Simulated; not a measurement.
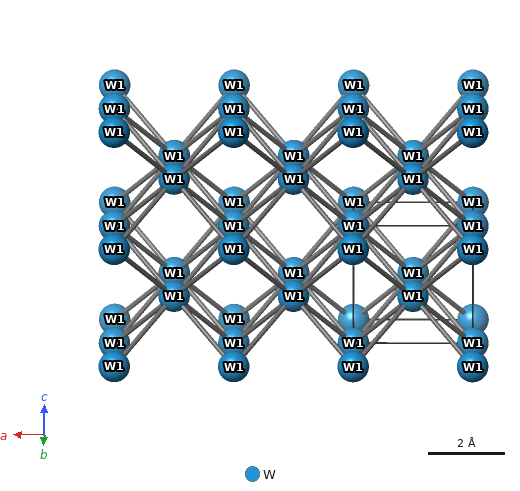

The starting point is a crystal of W (set up in Im-3m). The picture is a ball-and-stick view of the conventional cell (2 times the calculation's cell), repeated 3 × 2 × 2 with one cell outlined, seen from a free direction. Lengths and directions refer to the drawn axes.

Method: DFT PBE, scalar-relativistic, plane waves, PAW. (plane-wave cutoff 420 eV; occupations gaussian; smearing width 0.1 eV; no spin polarisation) The k-mesh is chosen for each cell (18×18×18, 16×16×16).

The variant: Every tungsten atom is replaced by antimony, which gives Sb. Cell and atoms are relaxed again (to zero pressure within 0.1 GPa, forces under 0.01 eV/Å).

What does the calculation give for the changed structure?

Answer. The volume per atom goes from 16.13 to 27.28 Å³. The drawn cell changes as follows: a = b = c 3.184 → 3.793 Å (+19.1 %); the volume changes by +69.1 %. The space group stays Im-3m (No. 229).

The changed structure in the same view:

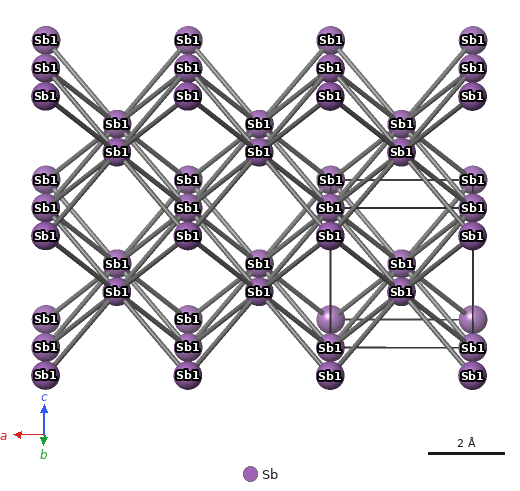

Of two of the runs behind this (PBE cell relaxation), the shorter needed 3.4 s of wall time and the longer 7 s, on one thread of Intel Xeon 6975P-C (Granite Rapids). Launch command: `dft run input.yaml --threads 1 --pin off --max-ram 2560MiB --backend cpu --events-out ev --progress --plain --runs-dir out`. The hosts were shared, and the program was a development build.
